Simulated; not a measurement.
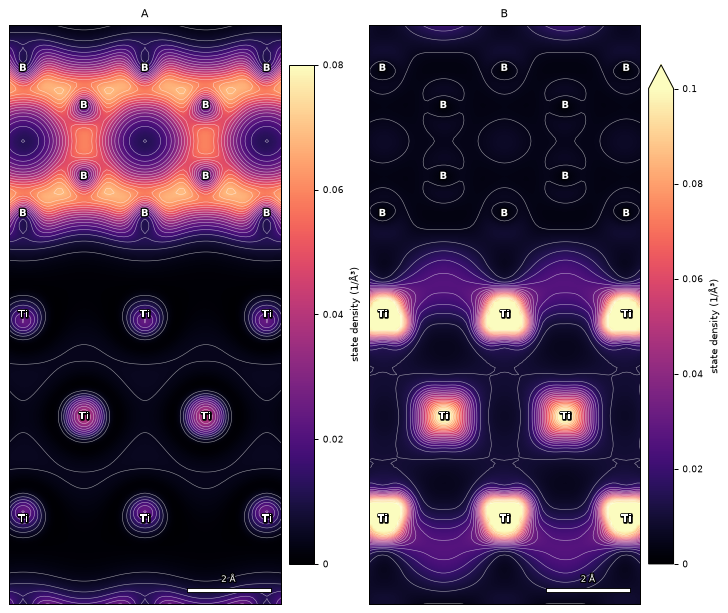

Ti₃B₄: densities of the states in two energy windows, on the (010) plane of the conventional cell.

Space group Immm. The cell comes from a database of computed structures, not from a measurement.

Level of theory: DFT PBE, scalar-relativistic, plane waves, PAW.

Core electrons are frozen (PAW), so the fields are smoothed inside the atomic spheres.

> The windows, about the Fermi level, are −12.2 to −8.1 eV and −1.2 to 0.0 eV. Which panel shows which?

Panel A: −12.2 to −8.1 eV, the lower third of the occupied valence band, mainly B 2s (50 %), B 2p (25 %) and Ti 4s (10 %).
Panel B: −1.2 to 0.0 eV, the filled states just under the Fermi level, mainly Ti 3d (80 %) and B 2p (15 %).
The characters are Löwdin shares on a minimal set of atomic orbitals. At the bottom of an sp band the diffuse p orbitals of such a set take a share of s-like charge between the atoms, so the p share there is overstated.

Time and hardware: of two timed runs behind this (inputs of 7 atoms), the shorter took 26 s of wall time and the longer 1.8 min, on 2 threads of Arm Neoverse N1. The hosts were shared with other jobs. The program was a development build.
